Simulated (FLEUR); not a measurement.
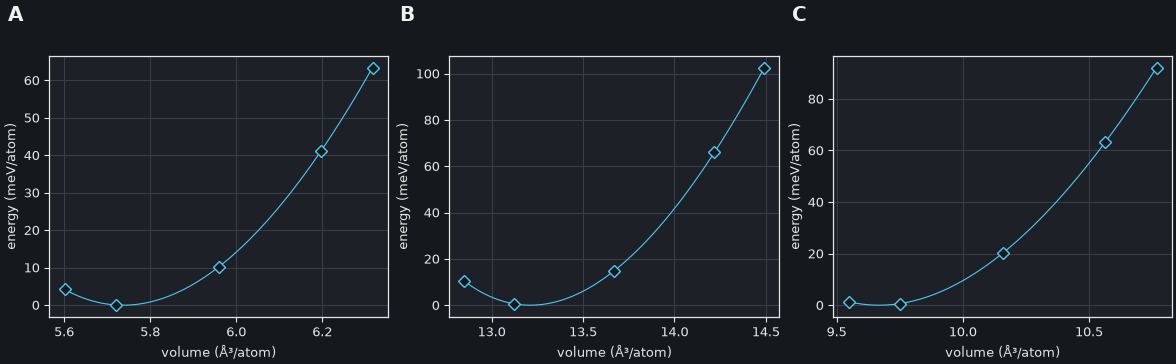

Each panel shows the energy against volume for one of these solids: BN, F-43m (No. 216); Rh, Fm-3m (No. 225); TiC, Fm-3m (No. 225).

Computed with FLEUR MaX-R8.1 (later development tree): all-electron LAPW DFT, no spin polarisation; energies at scaled volumes of the given cell, shape and fractions fixed, counted from the fit's minimum, third-order Birch-Murnaghan fit. Level: LDA.

Which panel belongs to which solid?

A is BN (energy from 0.05 meV/atom to 63.36 meV/atom, V0 5.737 Å³/atom, B0 404 GPa); B is Rh (energy from 1 meV/atom to 103 meV/atom, V0 13.21 Å³/atom, B0 320 GPa); C is TiC (energy from 0.62 meV/atom to 92.14 meV/atom, V0 9.668 Å³/atom, B0 283 GPa).
